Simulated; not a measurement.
System: BN, space group P6_3mc (No. 186).

Starting cell:
```xyz
12
Lattice="-2.5546 0.0000 0.0000 -1.2773 -2.2123 0.0000 0.0000 0.0000 12.6735" Properties=species:S:1:pos:R:3 pbc="T T T"
B    -2.5546   -1.4749    0.7911
B    -2.5546   -1.4749    5.0156
B    -2.5546   -1.4749    9.2401
B    -1.2773   -0.7374   11.3524
B    -1.2773   -0.7374    2.9033
B    -1.2773   -0.7374    7.1278
N    -2.5546   -1.4749   11.8821
N    -2.5546   -1.4749    3.4330
N    -2.5546   -1.4749    7.6575
N    -1.2773   -0.7374    9.7698
N    -1.2773   -0.7374    1.3208
N    -1.2773   -0.7374    5.5453
```

How it was computed, with an electronic-structure code: rigid slide of a crystal across a plane by tilting cell vector c, one fault a cell, unrelaxed, by plane-wave density functional theory with PAW datasets, free energies less that of the undisturbed cell; scalar-relativistic. Level: PBE, no spin polarisation.

```
          setting                                       value
      wave cutoff                                      420 eV
           k mesh                                     10×10×2
      occupations                                    Gaussian
   smearing width                                     0.05 eV
          k shift                      (0, 0, 0) (mesh steps)
            start                                     relaxed
height of the cut               0 (fraction of cell vector c)
      slip vector  (1, 0) (multiples of cell vectors a and b)
```

The points at slip 0.6, 0.7, 0.8 and 0.9 follow from computed ones by symmetry.

Predict the fault energy against slip. The slip takes the values 0.0, 0.1, 0.2, 0.3, 0.4, 0.5, 0.6, 0.7, 0.8, 0.9.

The highest fault energy among the points, a lower bound to the barrier to rigid slip along this vector, is 7800 mJ/m² at slip 0.5; no local minimum, hence no metastable fault, shows among the points. The spacing at cut is 1.58 Å.

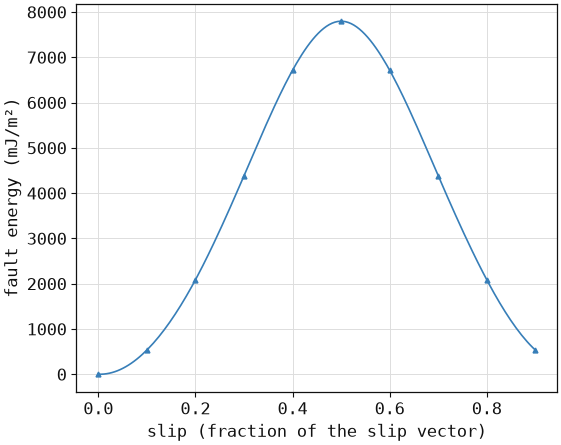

Timing: 6 of the runs behind this (PBE single point; inputs of 12 atoms) needed 3 to 14 s of wall time each (median 13 s), on 2 threads of Intel Xeon Platinum 8259CL (Skylake/Cascade Lake). Launch command: `dft run input.yaml --threads 2 --pin off --max-ram 5120MiB --backend cpu --events-out ev --progress --plain --runs-dir out`. The hosts were shared with other jobs. The program was a development build.
